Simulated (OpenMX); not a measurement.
## Energy of ZnNi along an even scaling of the cell

System: ZnNi (P4/mmm, 2 atoms in the cell).
Method: Kohn-Sham DFT of a periodic cell, PBE, OpenMX 2013 PBE set, spin-polarised (OpenMX 3.8.5).

The 7 runs differ only in the geometry, by an even scaling of the cell at fixed fractional positions. The structure derives from an entry of the Crystallography Open Database.

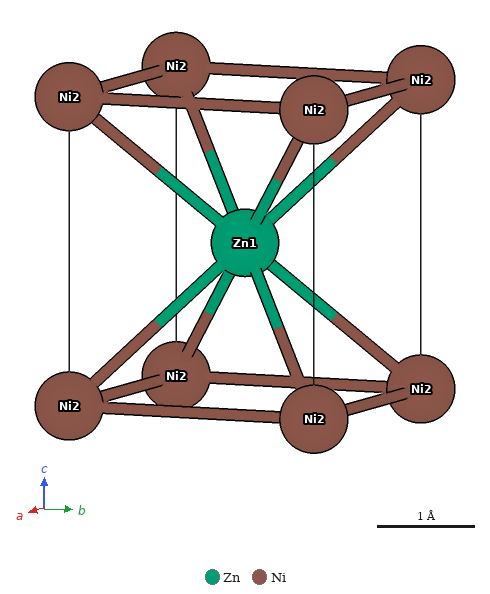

Figure 1. The structure of run 4 (ball-and-stick view of the cell of the calculation, seen slightly off an axis; atoms are numbered from 1 in the order of the input).

### Input of run 4
```
System.CurrrentDirectory             ./
System.Name                          ZnNi
DATA.PATH                            ./DFT_DATA13
level.of.stdout                      1
level.of.fileout                     0
Species.Number                       2
<Definition.of.Atomic.Species
  Zn  Zn6.0H-s3p2d2          Zn_PBE13H
  Ni  Ni6.0H-s3p2d2          Ni_PBE13H
Definition.of.Atomic.Species>

Atoms.Number                         2
Atoms.SpeciesAndCoordinates.Unit     FRAC
<Atoms.SpeciesAndCoordinates
    1  Zn    0.5000000000    0.5000000000    0.5000000000  10.000 10.000
    2  Ni    0.0000000000    0.0000000000    0.0000000000   9.500  8.500
Atoms.SpeciesAndCoordinates>

Atoms.UnitVectors.Unit               Ang
<Atoms.UnitVectors
     2.7541809127    0.0000000000    0.0000000000
     0.0000000000    2.7541809127    0.0000000000
     0.0000000000    0.0000000000    3.2140000000
Atoms.UnitVectors>

scf.XcType                           GGA-PBE
scf.SpinPolarization                 on
scf.ElectronicTemperature            580.226
scf.energycutoff                     500.0
scf.maxIter                          160
scf.EigenvalueSolver                 band
scf.Kgrid                            11 11 9
scf.Mixing.Type                      rmm-diisk
scf.Init.Mixing.Weight               0.01
scf.Min.Mixing.Weight                0.001
scf.Max.Mixing.Weight                0.2
scf.Mixing.History                   40
scf.Mixing.StartPulay                15
scf.criterion                        1.0e-8
scf.stress.tensor                    on
MD.Type                              nomd
```

Command:
```bash
openmx ZnNi.dat -nt 1 > ZnNi.std
```

Run 2 has the same physical settings and fractional positions; its lattice vectors (Å) are:
```
   2.716958    0.000000    0.000000
   0.000000    2.716958    0.000000
   0.000000    0.000000    3.170562
```

### Results, with one run withheld

```csv
run,volume per atom (Å³),"free energy per atom, from the lowest run given (meV)"
1,11.459,27.32
2,11.702,?
3,11.946,3.44
4,12.190,0.00
5,12.434,1.47
6,12.678,7.06
7,12.921,16.32
```

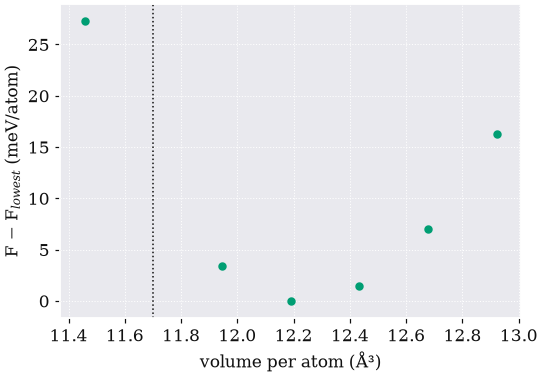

Figure 2. Free energy per atom of the runs given; the dotted line marks run 2.

Fit the runs given and predict run 2.

A cubic polynomial in V^(−2/3) (the Birch–Murnaghan form), fitted to the 6 runs given, misses them by at most 0.03 meV per atom. With x = V^(−2/3) − 0.18813 Å⁻², it reads F = −0.033127 − 148.81 x + 3.7213e+05 x² + 1.5991e+06 x³ (meV per atom). At run 2 it gives 12.29 meV per atom, and the run itself gives 12.37. The fit has its minimum at 12.236 Å³ per atom, where V d²F/dV² gives 154 GPa. Cell shape and fractional positions are held, so this is the stiffness under even scaling; the relaxed bulk modulus wasn't computed.

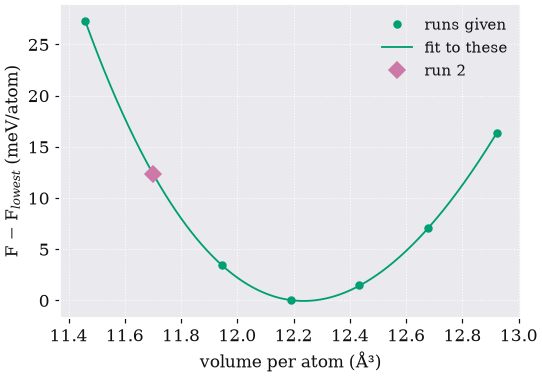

Figure 3. The fit and the withheld run.

### Some lines of the output (run 2)
```
[...]
  Cell_Volume =    157.942330219015 (Bohr^3)
        Total energy (Hartree) at MD = 1
   kloop=0
   kloop=1
   kloop=544
```

Notes: With a small basis of atomic orbitals these values can differ much from converged plane-wave results.

Time and hardware: 7 timed runs behind this (PBE single point; inputs of 2 atoms) needed 3.6 to 3.9 min of wall time each (median 3.7 min), on one thread of Arm Neoverse V2. The hosts were shared with other jobs.
